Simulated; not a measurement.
System: Sn8TeO15 (cell with a defect).

Input

```
crystal:
  lattice:
    - [-4.8271903401, 4.8271903401, 0.0]
    - [-4.8271903401, -4.8271903401, 0.0]
    - [4.8271903401, 0.0, 6.4763045079]
  atoms:
    - { symbol: Sn, position: [0.625, 0.125, 0.25] }
    - { symbol: Sn, position: [0.875, 0.375, 0.75] }
    - { symbol: Sn, position: [0.125, 0.625, 0.25] }
    - { symbol: Sn, position: [0.375, 0.875, 0.75] }
    - { symbol: Sn, position: [0.0, 1.0, 0.0] }
    - { symbol: Sn, position: [0.25, 0.25, 0.5] }
    - { symbol: Sn, position: [0.5, 0.5, 0.0] }
    - { symbol: Sn, position: [0.75, 0.75, 0.5] }
    - { symbol: Te, position: [0.9315765235, 0.125, 0.25] }
    - { symbol: O, position: [0.1815765235, 0.375, 0.75] }
    - { symbol: O, position: [0.4315765235, 0.625, 0.25] }
    - { symbol: O, position: [0.6815765235, 0.875, 0.75] }
    - { symbol: O, position: [0.3184234765, 0.125, 0.25] }
    - { symbol: O, position: [0.5684234765, 0.375, 0.75] }
    - { symbol: O, position: [0.8184234765, 0.625, 0.25] }
    - { symbol: O, position: [0.0684234765, 0.875, 0.75] }
    - { symbol: O, position: [0.5, 0.1934234765, 0.0] }
    - { symbol: O, position: [0.75, 0.4434234765, 0.5] }
    - { symbol: O, position: [0.0, 0.6934234765, 0.0] }
    - { symbol: O, position: [0.25, 0.9434234765, 0.5] }
    - { symbol: O, position: [0.5, 0.8065765235, 0.0] }
    - { symbol: O, position: [0.75, 0.0565765235, 0.5] }
    - { symbol: O, position: [0.0, 0.3065765235, 0.0] }
    - { symbol: O, position: [0.25, 0.5565765235, 0.5] }
  host:
    lattice:
      - [4.8271903401, 0.0, 0.0]
      - [0.0, 4.8271903401, 0.0]
      - [0.0, 0.0, 3.238152254]
    atoms:
      - { symbol: Sn, position: [0.5, 0.5, 0.5] }
      - { symbol: Sn, position: [0.0, 0.0, 0.0] }
      - { symbol: O, position: [0.1934234765, 0.8065765235, 0.5] }
      - { symbol: O, position: [0.8065765235, 0.1934234765, 0.5] }
      - { symbol: O, position: [0.3065765235, 0.3065765235, 0.0] }
      - { symbol: O, position: [0.6934234765, 0.6934234765, 0.0] }
basis:
  ecutwfc: 420
  xc_grid: 2
kpoints:
  mp_grid: { grid: [3, 3, 3], shift: [0.0, 0.0, 0.0] }
hamiltonian:
  xc: pbe
scf:
  occupations: { method: gaussian, width: 0.02 }
output:
  forces: true
  stress: false
  eigenvalues: true
  charged_corrections: { defect_position: [0.93157652, 0.125, 0.25] }
  write_density: true
  write_potential: true
  elf: true
  volumetric_format: npy
relax:
  adjacent_minimum: "off"
  f_tol: 0.03
  max_steps: 40
```

Command:

```sh
dft run input.yaml --threads 8 --pin off --max-ram 16384MiB --backend cpu --events-out ev --progress --plain --runs-dir out
```

The fields are those of the run's last geometry, not of the input's.

Method: DFT PBE, scalar-relativistic, plane waves, PAW.

> What can the converged valence pseudo-density and electron localisation function tell about the bonding?

Sn–O (1.86 Å): ρ is about 1 e/Å³ halfway; the ELF peaks at about 0.80 in the valence shell of O, 0.6 Å from its nucleus, and is about 0.30 at the midpoint; no shared electron pair shows on this line.
Sn–Te (2.41 Å): ρ is about 0.72 e/Å³ halfway; the ELF is about 0.60 at the midpoint.
Sn–O (2.07 Å): ρ at the midpoint is about 0.63 e/Å³; the ELF peaks at about 0.85 in the valence shell of O, 0.6 Å from its nucleus, and is about 0.25 at the midpoint: no shared electron pair shows on this line.

> Metal or insulator at this level of theory?

It has no gap at the Fermi level in this calculation.

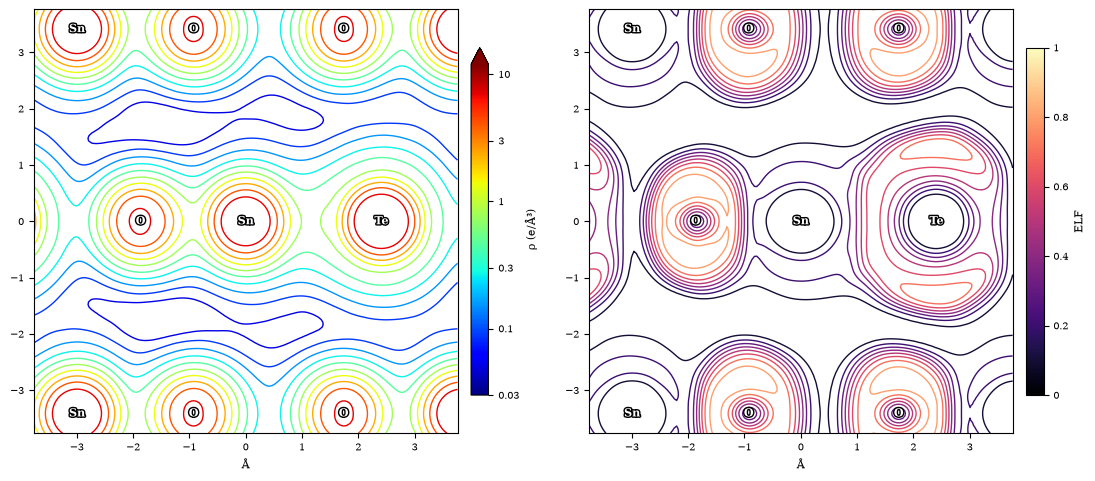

Computed valence pseudo-density and electron localisation function on the (001) plane of the calculation cell, in this order. 

In a PAW calculation such maps are meaningful between the atoms, not at the nuclei.

Run time: the PBE relaxation behind this (24 atoms in its input) needed 65 s on 8 threads of Arm Neoverse V2, with a peak memory of 1.7 GiB. The machine was shared, so the time is rough. The program was a development build.
